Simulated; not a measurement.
# Mo$_{13}$S$_{25}$O (cell with a defect): what the fields show

```xyz
39
Lattice="1.5926 6.4364 7.4383 -6.3704 -1.8390 7.4383 4.7778 -4.5974 7.4383" Properties=species:S:1:pos:R:3 pbc="T T T"
Mo   -3.1815   -1.8378    7.4665
Mo   -0.0032    0.0073    0.0303
Mo    0.0154   -1.8346    7.4519
Mo   -0.0049   -3.6682   14.8902
Mo   -1.5802    0.9237    7.4686
Mo   -1.6538   -0.9540   14.8460
Mo   -3.1846    1.8284   14.8902
Mo    3.1904   -1.7636    7.4076
Mo    1.6597    0.8822    7.4077
Mo    1.5847   -0.9122   14.9130
Mo    0.0042    3.6661    7.4746
Mo    0.0019    1.8311   14.9070
Mo    3.1999    1.8472   14.9130
O     3.1889    0.0012    8.4918
S     0.0626    0.0047    9.0067
S    -0.0596   -1.8307   16.4480
S     1.6218    2.7013    9.0096
S    -1.6153    0.8679   16.4450
S     0.0106    5.5137    9.0373
S     1.6340   -2.7060    9.0096
S    -1.5961    2.7559    9.0372
S     1.5967    0.9288   16.4756
S    -4.7775   -2.7648    9.0230
S    -1.5807   -2.7565    9.0231
S     4.7489   -2.7080    9.0066
S    -3.1863    0.0079    9.0231
S    -3.1815   -1.8378   13.1874
S     0.0074    0.0108    5.8909
S     0.0009   -1.8224   13.3308
S     1.5844    2.7496    5.8925
S    -1.5824    0.9126   13.3290
S     4.7811    0.9117   13.3528
S     1.6109   -2.7625    5.8924
S     3.1813   -1.8330   13.3527
S     1.6042    0.9248   13.3527
S    -3.1867    3.6837   13.3422
S     0.0024    3.6722   13.3422
S    -1.5991   -4.5978   13.3291
S    -3.1749    0.0035    5.9038
```

Computed without spin polarisation.

Method: DFT PBE, scalar-relativistic, plane waves, PAW.

In a PAW calculation such maps are meaningful between the atoms, not at the nuclei.

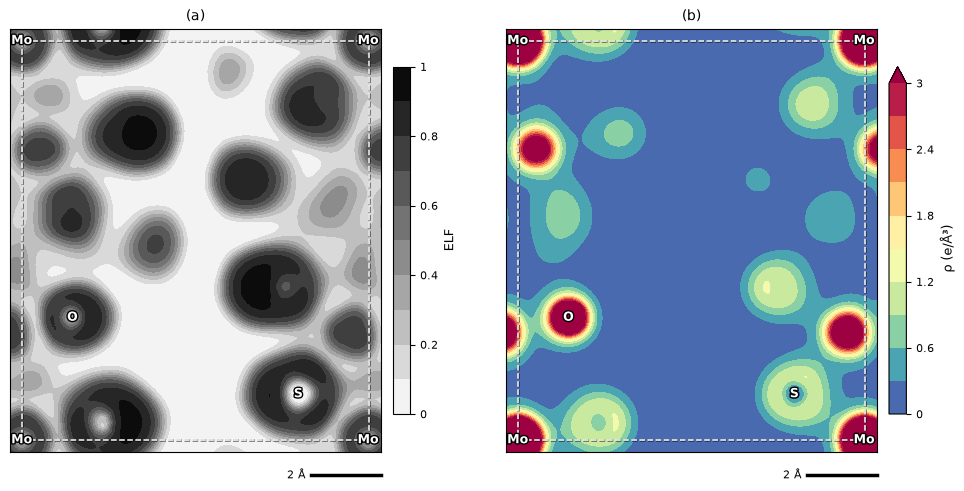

Figure 1. (a) ELF; (b) valence pseudo-density on the (110) plane of the calculation cell.

What do the fields say about this system?

Answer. The section cuts through Mo, O and S sites.
Atoms just off the plane (Mo, 0.5 Å away and S, 0.3 Å away) can leave unmarked features too.
Mo–S (2.42 Å): ρ is about 0.59 e/Å³ halfway; the ELF peaks at about 0.85 in the valence shell of S, 0.8 Å from its nucleus, and is about 0.45 at the midpoint.
Between the atoms the lowest density in this plane is 0.003 e/Å³.
The features right at Mo lie inside the PAW spheres, where the map follows smoothed inner orbitals and isn't to be read closely.

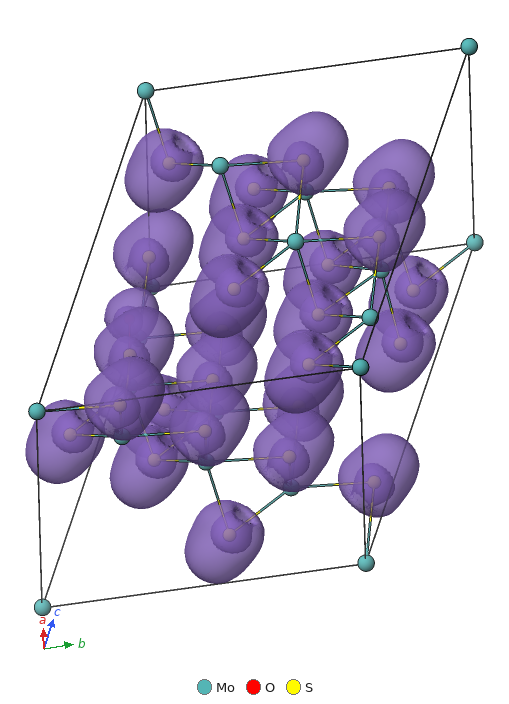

Figure 2. Isosurface of the ELF at 0.75 (purple), seen at an oblique angle. Only the valence region is drawn (cores and ρ < 0.01 e/Å³ removed). Sticks mark near contacts.

Identify the bonds, lone pairs and shells in this picture.

Answer. At this value the surface marks out one region wrapped around O (its valence shell) and 25 regions wrapped around S (the valence shell of each), counted in one cell of 39 atoms. Any copies at cell faces, edges or corners count once.


Mo–O (2.07 Å): the ELF peaks at about 0.80 in the valence shell of O, 0.6 Å from its nucleus, and is about 0.25 at the midpoint (no shared electron pair shows on this line). Mo–S (2.41 Å): the ELF peaks at about 0.85 in the valence shell of S, 0.8 Å from its nucleus, and is about 0.45 at the midpoint.

Does the calculation give a band gap?

Answer. It is gapped, with a Kohn–Sham gap of 1.7 eV on the k-point mesh (the band edges may lie off the mesh, which would make the gap smaller).

Run time: the PBE relaxation behind this (39 atoms in its input) took 4.3 min on 4 threads of Arm Neoverse V1, with a peak memory of 3.3 GiB. Launch command: `dft run input.yaml --threads 4 --pin off --max-ram 10240MiB --backend cpu --events-out ev --progress --plain --runs-dir out`. The host was shared, and the program was a development build.
